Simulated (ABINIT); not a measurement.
System: rocksalt PbS, space group Fm-3m (No. 225), 2 atoms in the primitive cell; cubic a = 5.931 Å. Starting point: LDA, PseudoDojo NC SR LDA v0.4.1 standard, no spin polarisation, no spin-orbit coupling, 4×4×4 k mesh, 762 eV cutoff, fixed occupations (ABINIT 10.8.3 (patched build)). Many-body step: G0W0 with cutoff of the screening (Ha) 6, bands in the sums 80, wave-function cutoff in the screening (Ha) 17, frequency treatment Godby-Needs plasmon pole and extrapolar completion of the band sums yes.

In LDA the smallest gap over these k points is 0.24 eV, with direct gaps of 0.24 eV at L, 3.05 eV at W and 7.19 eV at X.

**What does G0W0 give?**

Over the k points that were corrected, the smallest gap goes from 0.24 eV in LDA (direct at L) to 0.66 eV in G0W0 (direct at L), a change of +0.42 eV. Counted from the valence top, the lowest empty level moves by +0.42 eV at L, +0.42 eV at W and +0.82 eV at X; over the 8 points that were corrected the shifts run from +0.36 to +0.82 eV: a spread of 0.46 eV on a mean of 0.45 eV, so one scissor shift doesn't describe this level. The top filled level also moves against the valence top, by −0.10 eV at Γ. The quasiparticle weight (renormalisation factor) lies between 0.76 and 0.81 for the top filled and first empty levels.

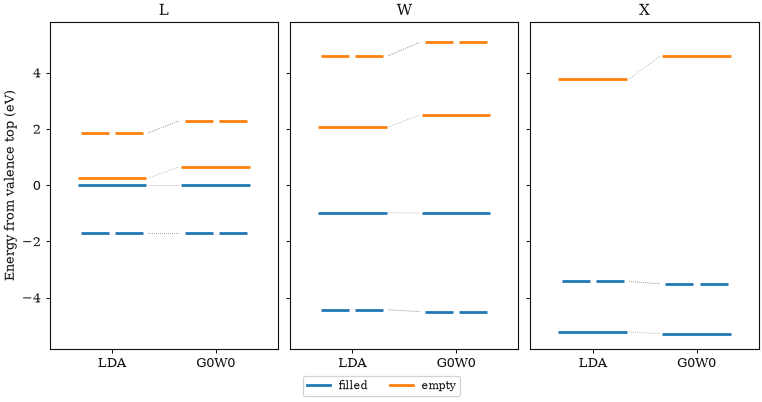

Levels at L, W and X in LDA and in G0W0, each set counted from its own valence top. Only the states that were corrected are drawn, so degenerate partners can be missing.

```
k point  LDA direct gap (eV)  G0W0 direct gap (eV)
      L                 0.24                  0.66
      W                 3.05                  3.49
      X                 7.19                  8.10
```

The k mesh is coarse (spacing up to 0.46 Å⁻¹), so the values aren't converged. The k mesh is coarse for a many-body step. A filled d shell is in the valence without the s and p states of its shell, which makes GW gaps too small, often by several tenths of an eV. Spin-orbit coupling is left out, which matters for Pb. Bands, cutoffs and mesh are finite, so these values aren't at the basis limit.

The ABINIT run behind this (2 atoms in its input) took 5.8 min of wall time on one thread of Arm Neoverse V2. Command: `abinit run.abi > log 2>&1`. The host was shared with other jobs, which can slow a run.
